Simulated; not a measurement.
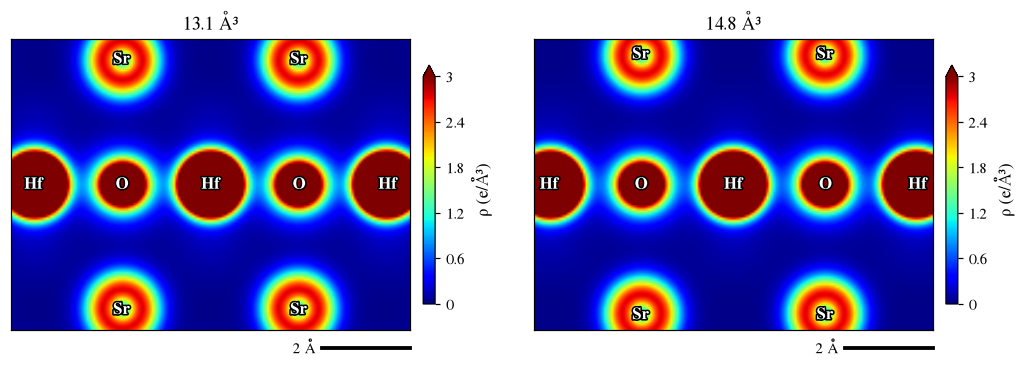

SrHfO$_{3}$. The valence pseudo-density of cells scaled evenly to different volumes (given per atom above each panel), on the (011̄) plane of each (indices in the axes of the cell below), at one length scale and on one colour scale.

Method: Kohn-Sham DFT of a periodic cell, PBE, built-in PAW.

Core electrons are frozen (PAW), and the valence fields are smoothed inside the atomic spheres.

The largest cell:

```
Hf Sr O
1.0
     4.19448    0.00000    0.00000
     0.00000    4.19448    0.00000
     0.00000    0.00000    4.19448
Hf Sr O
1 1 3
Cartesian
  0.0000 0.0000 0.0000
  2.0972 2.0972 2.0972
  0.0000 0.0000 2.0972
  0.0000 2.0972 0.0000
  2.0972 0.0000 0.0000
```

| volume (Å³/atom) | Hf–O contact in the plane (Å) | ρ at its midpoint (e/Å³) | pressure (GPa) | gap on the mesh (eV) | 
| --- | --- | --- | --- | --- |
| 13.09 | 2.015 | 0.924 | 17.0 | 3.99 | 
| 14.20 | 2.071 | ? | ? | ? | 
| 14.76 | 2.097 | 0.739 | −4.7 | 3.76 | 

### What values belong in the row with question marks?

Over the known rows ln ρ falls by 2.72 per Å of Hf–O distance (the line through the two), which gives 0.793 e/Å³ at 2.071 Å; the calculation gives 0.793 e/Å³. For the pressure, a straight line in volume between the neighbouring rows gives 2.6 GPa; the calculation gives 1.1, lower because pressure rises ever faster on compression. For the gap on the mesh, a straight line in volume between the neighbouring rows gives 3.84 eV; the calculation gives 3.84.

Time and hardware: 3 timed runs behind this (PBE single point; inputs of 5 atoms) took 1.8 to 2.1 s of wall time each, on 2 threads of Arm Neoverse V2. Launch command: `dft run input.yaml --threads 2 --pin off --max-ram 5120MiB --backend cpu --events-out ev --progress --plain --runs-dir out`. The hosts were shared with other jobs. The program was a development build.
